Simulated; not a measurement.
## Geometry relaxation of CoO (part 1 of 2)

CoO (P6₃mc, 4 atoms in the cell), computed with DFT PBE+U, scalar-relativistic, plane waves, PAW, Ueff = 3.32 eV on Co d, spin-polarised.

The structure derives from a Materials Project entry. It belongs to a series of runs on one base structure; here: volume × 0.94, shape and atoms relaxed. Figures and captions count atoms from 1; the log counts them from 0 in places.

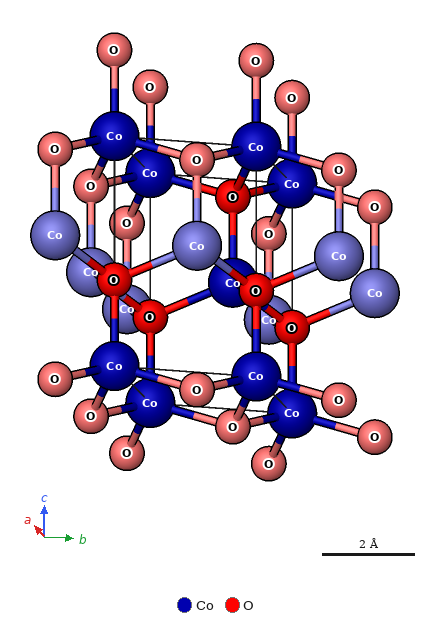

*The input geometry (ball-and-stick view of the cell of the calculation, seen at an oblique angle; neighbours outside the cell are drawn fainter).*

Near neighbours in the crystal (not all of them lie inside the picture): Co has 4 O at 1.94 to 1.97 Å; O has 4 Co at 1.94 to 1.97 Å.

Key numbers

- outcome: converged
- space group (tolerance 0.01 Å): P6₃mc (186)
- electrons treated: 46
- free energy: −11383.1311 eV
- Fermi energy: 10.757 eV
- gap on the k-point mesh: 1.12 eV
- net moment of the cell: 0.00 μB
- integrated absolute moment: 5.60 μB
- pressure: 9.03 GPa
- final volume: 46.53 Å³
- largest force (length of the vector) at the end: 0.007 eV/Å
- final cell: a = 3.212 Å, b = 3.212 Å, c = 5.206 Å, α = 90.00°, β = 90.00°, γ = 120.00°
- hardware: 1 thread of AMD EPYC (Zen 5), 64 GiB of memory available, shared host
- wall time: 56 s
- peak memory: 0.7 GiB

Remarks

The electronic state found may not be the lowest one. The cell is under a pressure of 9.0 GPa at this level, so it is not at its volume of zero pressure.

Input
```yaml
crystal:
  lattice:
    - [3.2172446154, 0.0, 0.0]
    - [-1.6086223077, 2.7862155671, 0.0]
    - [0.0, 0.0, 5.1906652154]
  atoms:
    - { symbol: Co, position: [0.0, 0.0, 0.0006902352], spin: -2.67 }
    - { symbol: Co, position: [0.3333333333, 0.6666666667, 0.5006902233], spin: 2.67 }
    - { symbol: O, position: [0.0, 0.0, 0.3743102711] }
    - { symbol: O, position: [0.3333333333, 0.6666666667, 0.8743102704] }
basis:
  ecutwfc: 420
kpoints:
  mp_grid: { grid: [12, 12, 6] }
hamiltonian:
  xc: pbe
  hubbard: { sites: [{ species: Co, l: d, u_eff: 3.32 }] }
scf:
  occupations: { method: gaussian, width: 0.02 }
output:
  forces: true
  stress: true
  eigenvalues: true
  populations: true
  write_density: true
  write_potential: true
  elf: true
  volumetric_format: npy
magnetization:
  spin_polarized: true
relax:
  adjacent_minimum: "off"
  f_tol: 0.01
  max_steps: 30
  cell: { stress_tol: 0.1, fix: [volume] }
```

Launched with:
```bash
dft run input.yaml --threads 1 --pin off --max-ram 2560MiB --backend cpu --events-out ev --progress --plain --runs-dir out
```

Output
```
Co: projections on atomic orbitals take those of the free atom [Ne] 3s2 3p6 3d7 4s2, of charge +0.00 (hamiltonian.pseudopotentials.projection_atoms); the dataset's partial waves leave at most 1.4e-6 of an orbital's norm unspanned inside its sphere
O: projections on atomic orbitals take those of the free atom [He] 2s2 2p4, of charge +0.00 (hamiltonian.pseudopotentials.projection_atoms); the dataset's partial waves leave at most 1.9e-8 of an orbital's norm unspanned inside its sphere
Engine: dft, x86_64-unknown-linux-gnu
Pseudopotentials: kind: paw
Pseudopotential: Co, paw, valence charge 17, recommended cutoff 420 eV (normal), Co.paw
Pseudopotential: O, paw, valence charge 6, recommended cutoff 420 eV (normal), O.paw
Functional definition: PBE
  parameter kappa = 0.804
  parameter beta = 0.06672455060314922
  exchange = pbe_x(kappa = kappa, mu = beta*pi^2/3)
  correlation = pbe_c(beta = beta)
Crystal: 4 atoms, lattice volume = 46.529 Å³
Basis set: ecut = 420 eV, 941 PW (Γ), exchange–correlation on 48×48×72 points (8 copies of the dense FFT grid, shifted against one another)
Bands: 31, of which v1, the nominal top of the filled ones, is band 23 counted from 1 (22 counted from 0)
Symmetry: 6 space group operations
Space group: P3m1 (ITA 156), of the structure as read, at distance tolerance 3.6e-5 Å
Magnetic group: BNS 186.206 (UNI 1436), of the structure as read, at distance tolerance 3.6e-5 Å
k-points: 100 of 864 (time reversal used)
Non-local potential: Co, projectors of the file, l = 0: 3, l = 1: 2, l = 2: 3, l = 3: 1
Non-local potential: O, projectors of the file, l = 0: 2, l = 1: 2, l = 2: 1
PAW form: soft (Blöchl's): semilocal exchange-correlation on the pseudo side does not see the compensation charge
PAW one-centre angular grid: Co, 590 points (default); XC on 64 Gauss nodes
PAW one-centre angular grid: O, 110 points (default); XC on 64 Gauss nodes
Initial density: superposition of atomic densities (chi_scale 0.1, normalization cell, long waves kept (reshape's long-wave potential 0.00 eV rms))
Starting moments: Σ|m| = 5.34 μB on 2 of 4 sites
Starting magnetic order: altermagnet, g-wave, bulk spin-momentum locking; spin-degenerate planes through Γ normal to [0 0 1], [1 -1 0], [1 2 0], [2 1 0] of the run's lattice
Initial wavefunctions: pseudopotential atomic-orbital guess
Functional: x = pbe(κ = 0.804, μ = 0.2195149727645171), c = pbe(β = 0.06672455060314922)
SCF iter   1: F=—  HF=-11384.806530 eV  |F-HF|=—  |Δ(HF+E_count)|=         —  Δρ=1.94e-1 (↑1.94e-1 ↓1.94e-1)  dr2=4.38e1  dr2_m=3.44e0  M=0.000 μB ∫|m|=3.437 μB  β_m=0.30  ethr=3.10e-3  ⟨swp⟩=5.0  Hψ=23142  notcnv=0
preconditioner: auto → Kerker (q_TF=auto, 2.723 Å⁻¹)  [metal: Δε(μ)=0.002 eV  Ē_g=11.811 eV  σ=0.020 eV  W_gap=0.07  n_scr=22 (ndim 8)  ℏωp=29.8 eV  f_vac=0.000  D(μ)=6.90/eV (n_scr^D=110)]
spin=Collinear: Kerker preconditioning applied to the charge; magnetization (m = ρ↑ − ρ↓) channel mixes plain (no charge-response kernel on spin).
SCF iter   2: F=—  HF=-11380.781687 eV  |F-HF|=—  |Δ(HF+E_count)|=    4.02e0  Δρ=6.35e-2 (↑6.35e-2 ↓6.35e-2)  dr2=1.99e0  dr2_m=7.52e-1  M=0.000 μB ∫|m|=5.338 μB  β_m=1.00  ethr=3.10e-3  ⟨swp⟩=3.0  Hψ=14642  notcnv=0  defer=480
SCF iter   3: F=—  HF=-11381.268020 eV  |F-HF|=—  |Δ(HF+E_count)|=   4.86e-1  Δρ=3.45e-2 (↑3.45e-2 ↓3.45e-2)  dr2=1.03e0  dr2_m=3.36e-2  M=0.000 μB ∫|m|=5.389 μB  β_m=1.00  ethr=3.10e-3  ⟨swp⟩=2.9  Hψ=13039  notcnv=0  defer=546
SCF iter   4: F=—  HF=-11382.238655 eV  |F-HF|=—  |Δ(HF+E_count)|=   9.71e-1  Δρ=3.11e-2 (↑3.11e-2 ↓3.11e-2)  dr2=9.34e-1  dr2_m=4.60e-3  M=0.000 μB ∫|m|=5.344 μB  β_m=0.30  ethr=2.23e-3  ⟨swp⟩=3.0  Hψ=10679  notcnv=0  defer=546
Mixer restart at iter 4: flushing history
spin-set hold released at iteration 4 (site moments contracting): the magnetisation degrees of freedom join the quasi-Newton model from the next iteration; the mixer history was flushed
SCF iter   5: F=—  HF=-11382.462851 eV  |F-HF|=—  |Δ(HF+E_count)|=   2.24e-1  Δρ=1.39e-2 (↑1.39e-2 ↓1.39e-2)  dr2=1.11e-1  dr2_m=2.62e-2  M=0.000 μB ∫|m|=5.493 μB  β_m=0.45  ethr=2.03e-3  ⟨swp⟩=3.0  Hψ=11467  notcnv=0  defer=540
SCF iter   6: F=—  HF=-11382.901620 eV  |F-HF|=—  |Δ(HF+E_count)|=         —  Δρ=1.04e-2 (↑1.04e-2 ↓1.04e-2)  dr2=6.68e-2  dr2_m=2.72e-2  M=0.000 μB ∫|m|=5.556 μB  β_m=0.45  ethr=2.41e-4  ⟨swp⟩=2.9  Hψ=9447  notcnv=0  defer=540
Mixer restart at iter 6: flushing history
SCF iter   7: F=—  HF=-11383.046349 eV  |F-HF|=—  |Δ(HF+E_count)|=   1.45e-1  Δρ=7.47e-3 (↑7.47e-3 ↓7.47e-3)  dr2=3.30e-2  dr2_m=1.57e-2  M=0.000 μB ∫|m|=5.578 μB  β_m=0.72  ethr=1.45e-4  ⟨swp⟩=2.0  Hψ=8856  notcnv=0  defer=552
Mixer restart at iter 7: flushing history
SCF iter   8: F=—  HF=-11380.147744 eV  |F-HF|=—  |Δ(HF+E_count)|=         —  Δρ=1.93e-3 (↑1.93e-3 ↓1.93e-3)  dr2=2.17e-3  dr2_m=6.67e-4  M=0.000 μB ∫|m|=5.614 μB  β_m=1.00  ethr=7.17e-5  ⟨swp⟩=3.0  Hψ=10719  notcnv=0  defer=552
Mixer restart at iter 8: flushing history
SCF iter   9: F=—  HF=-11383.130873 eV  |F-HF|=—  |Δ(HF+E_count)|=    2.98e0  Δρ=1.69e-3 (↑1.69e-3 ↓1.69e-3)  dr2=2.64e-3  dr2_m=1.64e-4  M=0.000 μB ∫|m|=5.603 μB  β_m=0.72  ethr=1.09e-4  ⟨swp⟩=2.0  Hψ=8940  notcnv=0  defer=554
SCF iter  10: F=—  HF=-11383.130934 eV  |F-HF|=—  |Δ(HF+E_count)|=   6.06e-5  Δρ=8.93e-4 (↑8.93e-4 ↓8.93e-4)  dr2=6.31e-4  dr2_m=4.46e-5  M=0.000 μB ∫|m|=5.604 μB  β_m=0.64  ethr=5.73e-6  ⟨swp⟩=2.0  Hψ=13440  notcnv=0  defer=560
SCF iter  11: F=—  HF=-11383.130768 eV  |F-HF|=—  |Δ(HF+E_count)|=   1.66e-4  Δρ=4.63e-4 (↑4.63e-4 ↓4.62e-4)  dr2=2.67e-4  dr2_m=2.38e-5  M=0.000 μB ∫|m|=5.602 μB  β_m=0.74  ethr=1.37e-6  ⟨swp⟩=2.0  Hψ=11280  notcnv=0  defer=560
SCF iter  12: F=—  HF=-11383.130832 eV  |F-HF|=—  |Δ(HF+E_count)|=   6.48e-5  Δρ=1.87e-4 (↑1.87e-4 ↓1.87e-4)  dr2=7.17e-5  dr2_m=7.29e-7  M=0.000 μB ∫|m|=5.603 μB  β_m=0.71  ethr=5.81e-7  ⟨swp⟩=2.0  Hψ=8182  notcnv=0  defer=560
SCF iter  13: F=—  HF=-11383.130847 eV  |F-HF|=—  |Δ(HF+E_count)|=   1.48e-5  Δρ=9.48e-5 (↑9.48e-5 ↓9.48e-5)  dr2=1.58e-5  dr2_m=2.20e-7  M=0.000 μB ∫|m|=5.603 μB  β_m=0.85  ethr=1.56e-7  ⟨swp⟩=2.0  Hψ=8100  notcnv=0  defer=560
SCF iter  14: F=—  HF=-11383.130861 eV  |F-HF|=—  |Δ(HF+E_count)|=   1.32e-5  Δρ=2.74e-5 (↑2.74e-5 ↓2.74e-5)  dr2=1.02e-6  dr2_m=1.63e-8  M=0.000 μB ∫|m|=5.603 μB  β_m=0.93  ethr=3.44e-8  ⟨swp⟩=2.0  Hψ=8288  notcnv=0  defer=560
SCF iter  15: F=—  HF=-11383.130861 eV  |F-HF|=—  |Δ(HF+E_count)|=         —  Δρ=9.12e-6 (↑9.05e-6 ↓9.12e-6)  dr2=9.29e-8  dr2_m=6.30e-9  M=0.000 μB ∫|m|=5.603 μB  β_m=1.00  ethr=2.22e-9  ⟨swp⟩=2.0  Hψ=8037  notcnv=0  defer=560
Mixer restart at iter 15: flushing history
SCF iter  16: F=—  HF=-11381.800766 eV  |F-HF|=—  |Δ(HF+E_count)|=         —  Δρ=1.90e-2 (↑1.90e-2 ↓7.96e-6)  dr2=1.52e-1  dr2_m=3.84e-2  M=0.000 μB ∫|m|=5.501 μB  ethr=1.09e-4  ⟨swp⟩=1.7  Hψ=6803  notcnv=0  defer=560
Mixer restart at iter 16: flushing history
SCF iter  17: F=—  HF=-11383.130861 eV  |F-HF|=—  |Δ(HF+E_count)|=         —  Δρ=9.05e-6 (↑8.99e-6 ↓9.05e-6)  dr2=9.45e-8  dr2_m=5.30e-9  M=0.000 μB ∫|m|=5.603 μB  β_m=0.93  ethr=2.02e-10  ⟨swp⟩=5.0  Hψ=20094  notcnv=0  defer=550
SCF iter  18: F=—  HF=-11383.130861 eV  |F-HF|=—  |Δ(HF+E_count)|=   2.70e-8  Δρ=7.86e-6 (↑7.86e-6 ↓7.81e-6)  dr2=6.44e-8  dr2_m=7.63e-10  M=0.000 μB ∫|m|=5.603 μB  β_m=0.80  ethr=2.02e-10  ⟨swp⟩=2.0  Hψ=12400  notcnv=0  defer=549
SCF iter  19: F=—  HF=-11383.130861 eV  |F-HF|=—  |Δ(HF+E_count)|=         —  Δρ=3.04e-6 (↑3.01e-6 ↓3.04e-6)  dr2=1.53e-8  dr2_m=5.78e-10  M=0.000 μB ∫|m|=5.603 μB  β_m=1.00  ethr=1.40e-10  ⟨swp⟩=2.1  Hψ=9739  notcnv=0  defer=549
Mixer restart at iter 19: flushing history
SCF iter  20: F=—  HF=-11381.800789 eV  |F-HF|=—  |Δ(HF+E_count)|=         —  Δρ=1.90e-2 (↑3.04e-6 ↓1.90e-2)  dr2=1.52e-1  dr2_m=3.84e-2  M=0.000 μB ∫|m|=5.501 μB  ethr=1.09e-4  ⟨swp⟩=1.6  Hψ=6792  notcnv=0  defer=535
Mixer restart at iter 20: flushing history
SCF iter  21: F=—  HF=-11383.130861 eV  |F-HF|=—  |Δ(HF+E_count)|=         —  Δρ=3.29e-6 (↑3.28e-6 ↓3.29e-6)  dr2=1.84e-8  dr2_m=2.42e-10  M=0.000 μB ∫|m|=5.603 μB  β_m=0.80  ethr=3.32e-11  ⟨swp⟩=3.0  Hψ=17930  notcnv=0  defer=549
SCF iter  22: F=—  HF=-11383.130861 eV  |F-HF|=—  |Δ(HF+E_count)|=   5.20e-9  Δρ=3.42e-6 (↑3.42e-6 ↓3.41e-6)  dr2=1.47e-8  dr2_m=1.53e-10  M=0.000 μB ∫|m|=5.603 μB  β_m=0.70  ethr=3.32e-11  ⟨swp⟩=2.4  Hψ=11585  notcnv=0  defer=549
SCF iter  23: F=-11383.130861 eV  HF=-11383.130861 eV  |F-HF|=1.60e-9  |Δ(HF+E_count)|=   1.17e-9  Δρ=1.27e-6 (↑1.26e-6 ↓1.27e-6)  dr2=3.83e-9  dr2_m=4.24e-11  M=0.000 μB ∫|m|=5.603 μB  ethr=3.19e-11  ⟨swp⟩=8.7  Hψ=37318  notcnv=0
SCF 1 converged in 23 iterations: F = -11383.130861 eV  dr2 = 3.83e-9
  greatest PAW one-centre occupation: 1.003 electrons in one spin orbital (limit 2), on the Co atom at site 1 (counted from 0), in its partial waves of l = 1
relax step   1: F+E_penalty+E_count = -11383.13086132 eV  Δ(F+E_penalty+E_count) = +0.000e0 eV  max|allowed force component| = 1.851e-2 eV/Å  Δτ_max = 0.0000 Å  P = +9.072 GPa  Ω = 46.529 Å³  fix = [volume]  reactions: volume +9.072 GPa  (23 SCF iters, dr2 threshold 1.00e-7 eV, accepted)
Initial density: handed on by an earlier stage of this run
Starting moments: Σ|m| = 5.34 μB on 2 of 4 sites; this step starts from the density that it was given
Initial wavefunctions: those handed on with the density
iter 1 solved again at ethr=4.86e-8 eV; its pass at ethr=3.10e-3 eV (dr2=2.24e-5 eV) is discarded
SCF iter   1: F=—  HF=-11383.130958 eV  |F-HF|=—  |Δ(HF+E_count)|=         —  Δρ=3.69e-4 (↑3.69e-4 ↓3.69e-4)  dr2=2.42e-5  dr2_m=2.95e-5  M=0.000 μB ∫|m|=5.603 μB  β_m=0.30  ethr=4.86e-8  ⟨swp⟩=2.7  Hψ=27934  notcnv=0
preconditioner: auto → Resta (q_TF=auto, 2.723 Å⁻¹)  ε∞=7.1  [insulator: Δε(μ)=1.126 eV  Ē_g=12.080 eV  σ=0.020 eV  W_gap=1.00  n_scr=22 (ndim 8)  ℏωp=29.8 eV  f_vac=0.061  D(μ)=0.00/eV (n_scr^D=0)  ε∞_Penn≈7.1]
spin=Collinear: Resta preconditioning applied to the charge; magnetization (m = ρ↑ − ρ↓) channel mixes plain (no charge-response kernel on spin).
SCF iter   2: F=—  HF=-11383.130975 eV  |F-HF|=—  |Δ(HF+E_count)|=   1.65e-5  Δρ=2.66e-4 (↑2.66e-4 ↓2.66e-4)  dr2=1.35e-5  dr2_m=1.52e-5  M=0.000 μB ∫|m|=5.603 μB  β_m=0.65  ethr=4.86e-8  ⟨swp⟩=1.0  Hψ=6200  notcnv=0
SCF iter   3: F=—  HF=-11383.130993 eV  |F-HF|=—  |Δ(HF+E_count)|=   1.81e-5  Δρ=2.38e-5 (↑2.38e-5 ↓2.38e-5)  dr2=2.01e-7  dr2_m=1.06e-7  M=0.000 μB ∫|m|=5.603 μB  β_m=0.82  ethr=2.93e-8  ⟨swp⟩=2.0  Hψ=10736  notcnv=0
SCF iter   4: F=—  HF=-11383.130993 eV  |F-HF|=—  |Δ(HF+E_count)|=   3.66e-7  Δρ=1.46e-5 (↑1.46e-5 ↓1.46e-5)  dr2=1.09e-7  dr2_m=2.70e-8  M=0.000 μB ∫|m|=5.603 μB  β_m=0.91  ethr=1.62e-10  ⟨swp⟩=8.8  Hψ=38993  notcnv=0
SCF iter   5: F=—  HF=-11383.130993 eV  |F-HF|=—  |Δ(HF+E_count)|=   1.15e-7  Δρ=1.10e-5 (↑1.10e-5 ↓1.10e-5)  dr2=9.57e-8  dr2_m=6.23e-9  M=0.000 μB ∫|m|=5.603 μB  β_m=0.82  ethr=1.62e-10  ⟨swp⟩=8.9  Hψ=38358  notcnv=0
SCF iter   6: F=-11383.130993 eV  HF=-11383.130993 eV  |F-HF|=2.69e-8  |Δ(HF+E_count)|=   4.76e-9  Δρ=5.87e-6 (↑5.83e-6 ↓5.87e-6)  dr2=3.50e-8  dr2_m=1.69e-9  M=0.000 μB ∫|m|=5.603 μB  ethr=1.62e-10  ⟨swp⟩=5.4  Hψ=35370  notcnv=0
SCF 2 converged in 6 iterations: F = -11383.130993 eV  dr2 = 3.50e-8
  greatest PAW one-centre occupation: 1.003 electrons in one spin orbital (limit 2), on the Co atom at site 0 (counted from 0), in its partial waves of l = 1
relax step   2: F+E_penalty+E_count = -11383.13099316 eV  Δ(F+E_penalty+E_count) = -1.318e-4 eV  max|allowed force component| = 1.671e-2 eV/Å  Δτ_max = 0.0010 Å  P = +9.059 GPa  Ω = 46.529 Å³  energy of the carried Pulay correction = -3.192e-17 eV  fix = [volume]  reactions: volume +9.059 GPa  (6 SCF iters, dr2 threshold 7.46e-8 eV, accepted)
iter 1 solved again at ethr=1.90e-7 eV; its pass at ethr=3.10e-3 eV (dr2=8.73e-5 eV) is discarded
```
